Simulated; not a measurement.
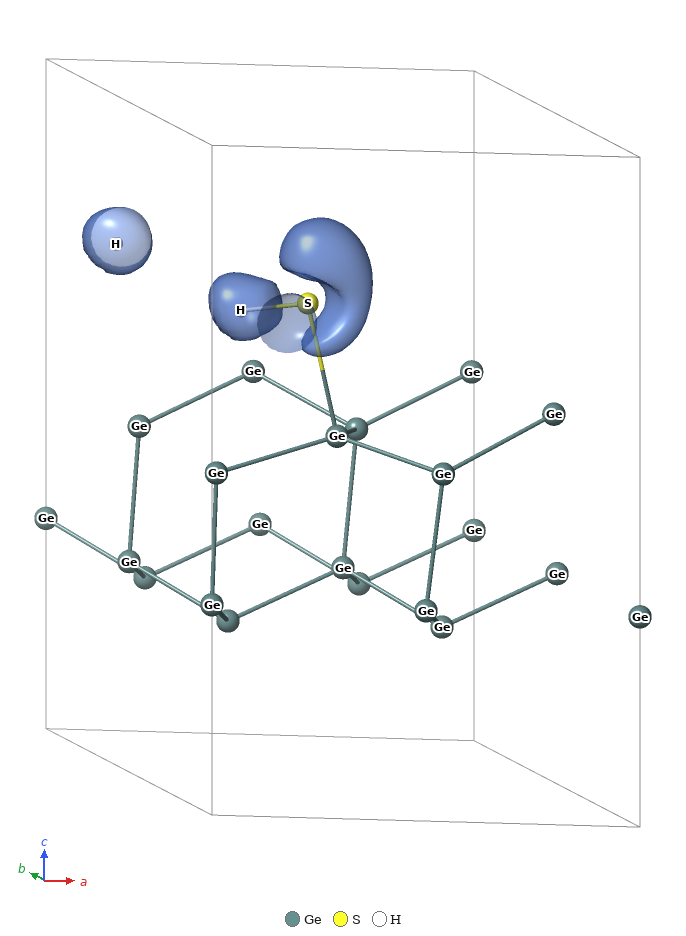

Ge16H2S (slab). Isosurface of the electron localisation function at 0.85 (blue), seen slightly off an axis. Only the valence region is drawn (cores and ρ < 0.01 e/Å³ removed). Sticks mark near contacts.

Relaxed with some atoms held in place (force components of up to 0.4 eV/Å remain on those).

Computed with an electronic-structure code, DFT PBE+D3(BJ), scalar-relativistic, plane waves, PAW.

```
Ge S H
1.0
     8.06015    0.00000    0.00000
    -4.03007    6.98029    0.00000
     0.00000    0.00000   23.24118
Ge S H
16 1 2
Direct
  0.66667 0.33333 0.34422
  0.66667 0.83333 0.34422
  0.16667 0.33333 0.34422
  0.16667 0.83333 0.34422
  0.50000 0.50000 0.37961
  0.50000 0.00000 0.37961
  0.00000 0.50000 0.37961
  0.00000 0.00000 0.37961
  0.03112 0.51860 0.49001
  0.01472 0.01090 0.48744
  0.54638 0.53783 0.49144
  0.54654 0.01556 0.49153
  0.87334 0.68770 0.53101
  0.87331 0.19219 0.53147
  0.36189 0.68441 0.52656
  0.36427 0.18564 0.50875
  0.27997 0.14424 0.62008
  0.14346 0.19489 0.60940
  0.14694 0.95581 0.61023
```

Describe the localisation domains.

Answer. The surface consists of two regions around hydrogen nuclei and one region wrapped around S (its valence shell), counted in one cell of 19 atoms. Counts are for one cell; the picture repeats the cell along the surface. Along the contacts the grid gives the following. S–H (1.37 Å): the ELF climbs to about 1 towards the hydrogen, as it does in any bond to H (an ordinary covalent bond to hydrogen). Ge–Ge (2.46 Å): the ELF peaks at about 0.75 between the atoms.

Time and hardware: the PBE+D3(BJ) relaxation behind this (19 atoms in its input) needed 6.7 min of wall time on 4 threads of Intel Xeon 6975P-C (Granite Rapids), with a peak memory of 3.6 GiB. Launch command: `dft run input.yaml --threads 4 --pin off --max-ram 10240MiB --backend cpu --events-out ev --progress --plain --runs-dir out`. The host was shared, and the program was a development build.
